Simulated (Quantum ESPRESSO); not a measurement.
System: VClO (space group Pmmn).

How it was computed, with Quantum ESPRESSO 7.5: plane-wave DFT, collinear spins; energies at scaled volumes of the given cell, shape and fractions fixed, counted from the fit's minimum, third-order Birch-Murnaghan fit. All runs: collinear spin.

- k mesh: 7×6×3
- occupations: Fermi–Dirac
- smearing width: 0.05 eV
- wave cutoff: 612.3 eV
- density cutoff: 4898 eV

Settings that differ: PBEsol: potentials GBRV-1.5-PBEsol; LDA: potentials GBRV-1.5-LDA.

Predict the energy against volume, with one curve for each functional. The cases: PBEsol; LDA.

The fitted equilibrium volumes, smallest first, are LDA 15.543, PBEsol 16.054 Å³/atom. The fitted bulk moduli, smallest first, are PBEsol 118.9, LDA 130.9 GPa.

PBEsol:
```csv
volume (Å³/atom),energy (meV/atom)
15.46,8.77
15.79,1.70
16.12,0.09
16.44,3.38
16.77,11.07
17.10,22.69
17.43,37.81
```

LDA:
```csv
volume (Å³/atom),energy (meV/atom)
15.46,0.19
15.79,1.53
16.12,8.09
16.44,19.31
16.77,34.69
17.10,53.78
17.43,76.16
```

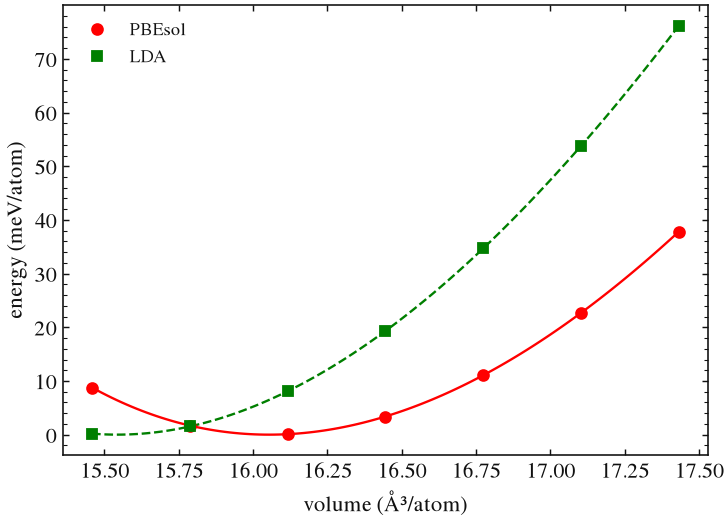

Note: the atomic fractions, and in a volume scan the shape, are frozen while scaling, which makes layered, chain and framework solids too stiff.

Wall-clock times with 6 atoms in the input: LDA single point (7 runs), 39 to 48 s each; PBEsol single point (7 runs), 52 to 62 s each; LDA equation of state, 5 min; PBEsol equation of state, 6.5 min. They ran on 2 MPI ranks of AMD EPYC 9R45 (Zen 5) or Intel Xeon 6975P-C (Granite Rapids). Each time covers all that its run computed. The hosts were shared with other jobs.
